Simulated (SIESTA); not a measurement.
# A series of single points on ScAl3

System: ScAl3 (4 atoms in the cell).
Method: Kohn-Sham DFT of a periodic cell, LDA, PseudoDojo 0.4 standard, converted to PSML, no spin polarisation (SIESTA 5.4.2).

The 7 runs differ only in the geometry, by an even scaling of the cell at fixed fractional positions. The structure derives from a Materials Project entry.

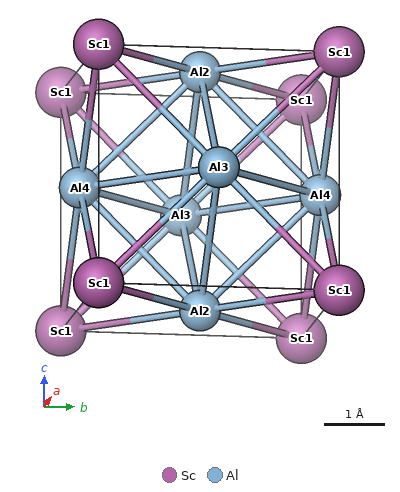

Figure 1. The structure of run 4 (ball-and-stick view of the cell of the calculation, seen at an oblique angle; atoms are numbered from 1 in the order of the input). An atom can appear more than once, as a periodic image.

### Input of run 4
```
SystemName                      ScAl3
SystemLabel                     ScAl3
NumberOfSpecies                 2
NumberOfAtoms                   4
%block ChemicalSpeciesLabel
  1  21 Sc
  2  13 Al
%endblock ChemicalSpeciesLabel

LatticeConstant                 1.0 Ang
%block LatticeVectors
     4.0878065700     0.0000000000     0.0000000000
     0.0000000000     4.0878065700     0.0000000000
     0.0000000000     0.0000000000     4.0878065700
%endblock LatticeVectors
AtomicCoordinatesFormat         Fractional
%block AtomicCoordinatesAndAtomicSpecies
     0.0000000000     0.0000000000     0.0000000000  1  Sc
     0.5000000000     0.5000000000     0.0000000000  2  Al
     0.0000000000     0.5000000000     0.5000000000  2  Al
     0.5000000000     0.0000000000     0.5000000000  2  Al
%endblock AtomicCoordinatesAndAtomicSpecies

%block kgrid.MonkhorstPack
    7   0   0  0.0
    0   7   0  0.0
    0   0   7  0.0
%endblock kgrid.MonkhorstPack
XC.Functional                   LDA
XC.Authors                      PW92
PAO.BasisSize                   DZP
PAO.EnergyShift                 0.003 Ry
Mesh.Cutoff                     800 Ry
OccupationFunction              FD
ElectronicTemperature           0.05 eV
MaxSCFIterations                120
SCF.MustConverge                false
SCF.Mixer.Method                Pulay
SCF.Mixer.Weight                0.25
SCF.Mixer.History               8
SCF.DM.Tolerance                5.0e-05
SCF.H.Tolerance                 1.0e-03 eV
WriteForces                     true
Charge.Mulliken                 end
BandLinesScale                  ReciprocalLatticeVectors
%block BandLines
    1    0.000000   0.000000   0.000000  \Gamma
   11    0.000000   0.500000   0.000000  X
   11    0.500000   0.500000   0.000000  M
   15    0.000000   0.000000   0.000000  \Gamma
   18    0.500000   0.500000   0.500000  R
   15    0.000000   0.500000   0.000000  X
    1    0.500000   0.500000   0.000000  M
   11    0.500000   0.500000   0.500000  R
%endblock BandLines
%block PAO.Basis
  Sc 5
  n=3 0 2
    3.340 0.000
  n=4 0 2
    9.077 0.000
  n=3 1 2
    3.805 0.000
  n=4 1 1
    9.077
  n=3 2 2
    6.941 0.000
%endblock PAO.Basis
```

Command:
```bash
siesta ScAl3.fdf > ScAl3.out 2>&1
```

Lattice vectors (Å) and fractional positions of run 4:
```
   4.087807    0.000000    0.000000
   0.000000    4.087807    0.000000
   0.000000    0.000000    4.087807
Sc  0.000000  0.000000  0.000000
Al  0.500000  0.500000  0.000000
Al  0.000000  0.500000  0.500000
Al  0.500000  0.000000  0.500000
```

Run 6 has the same physical settings and fractional positions; its lattice vectors (Å) are:
```
   4.141600    0.000000    0.000000
   0.000000    4.141600    0.000000
   0.000000    0.000000    4.141600
```

### Results, with one run withheld

```tsv
run	volume per atom (Å³)	free energy per atom, from the lowest run given (meV)	pressure (GPa)
1	16.052	1.84	1.95
2	16.394	0.00	−0.16
3	16.735	2.45	−2.08
4	17.077	8.76	−3.79
5	17.419	18.53	−5.32
6	17.760	?	?
7	18.102	46.99	−7.92
```

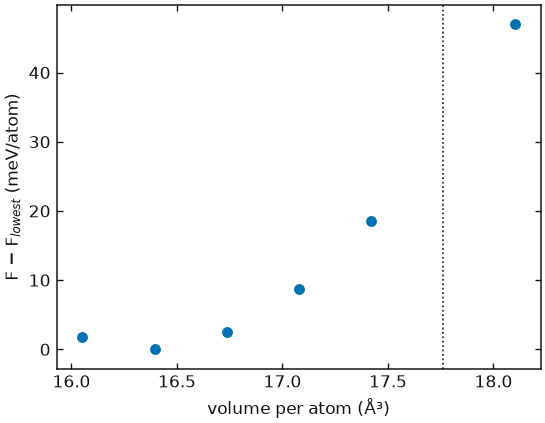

Figure 2. Free energy per atom of the runs given; the dotted line marks run 6.

What should run 6 give?

A cubic polynomial in V^(−2/3) (the Birch–Murnaghan form), fitted to the 6 runs given, misses them by under 0.01 meV per atom. With x = V^(−2/3) − 0.15160 Å⁻², it reads F = 5.8253 − 3285.7 x + 4.6039e+05 x² + 4.0845e+05 x³ (meV per atom). At run 6 it gives 31.35 meV per atom, and the run itself gives 31.38. The slope of the fit gives a pressure −dF/dV of −6.70 GPa there, and the run prints −6.69 GPa. The fit has its minimum at 16.363 Å³ per atom, where V d²F/dV² gives 97.4 GPa: the bulk modulus at this level, since symmetry fixes the shape and the positions.

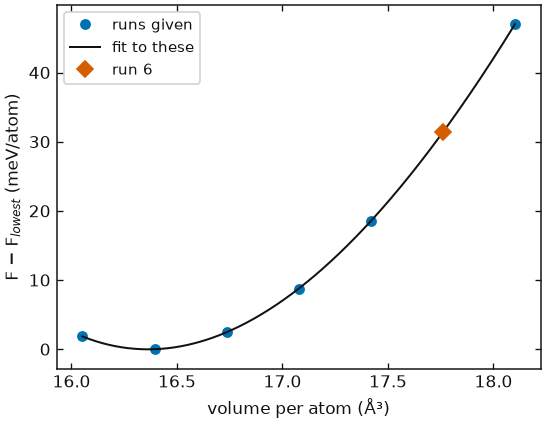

Figure 3. The fit and the withheld run.

### Some lines of the output (run 6)
```
[...]
outcell: Cell volume (Ang**3)        :     71.0402
stepf: Fermi-Dirac step function
siesta: Etot    =     -1510.374798
siesta: FreeEng =     -1510.387454
        iscf     Eharris(eV)        E_KS(eV)     FreeEng(eV)     dDmax    Ef(eV) dHmax(eV)
siesta: E_KS(eV) =            -1510.4625
siesta: E_KS - E_eggbox =     -1510.4625
siesta: Etot    =     -1510.462529
siesta: FreeEng =     -1510.475493
siesta:         Fermi =      -6.348684
siesta: Cell volume =         71.040229 Ang**3
    Orbital volume contribution        =           7.266686 eV
```

Notes: Points of doubt noted for this run: mulliken charges mean little with such far-reaching orbitals. With a small basis of atomic orbitals these values can differ much from converged plane-wave results.

Wall times with 4 atoms in the input: LDA band structure, 4.1 min; LDA single point (6 runs), 3.9 to 4.3 min each. They ran on one thread of Arm Neoverse V2. This isn't a like-for-like benchmark. The hosts were shared, so the times are rough.
